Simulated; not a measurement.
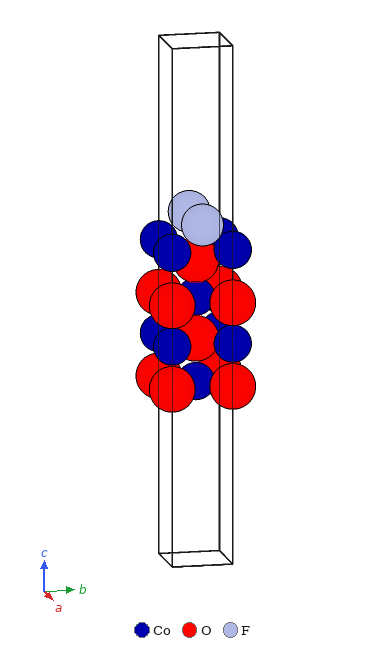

A space-filling rendering, viewed slightly off an axis. Thin lines show the simulation cell, with boundary atoms drawn in all their periodic places.

The material is Co$_{4}$O$_{4}$F. Cell content 4 Co, 4 O, 1 F; Z = 1. F is coordinated by two Co in a bent arrangement.

It goes back to a structure based on an entry of the Crystallography Open Database, from which, or from its relaxed cell, a slab was cut and an adsorbate added. The atoms were relaxed in a fixed cell with the program, DFT PBEsol, scalar-relativistic, plane waves, PAW, but for four held in place.

The PBEsol relaxation behind this (9 atoms in its input) took 22 min of wall time on 2 threads of Intel Xeon at 2.5 GHz (Skylake/Cascade Lake), with a peak memory of 1.1 GiB. The host was shared, and the program was a development build.
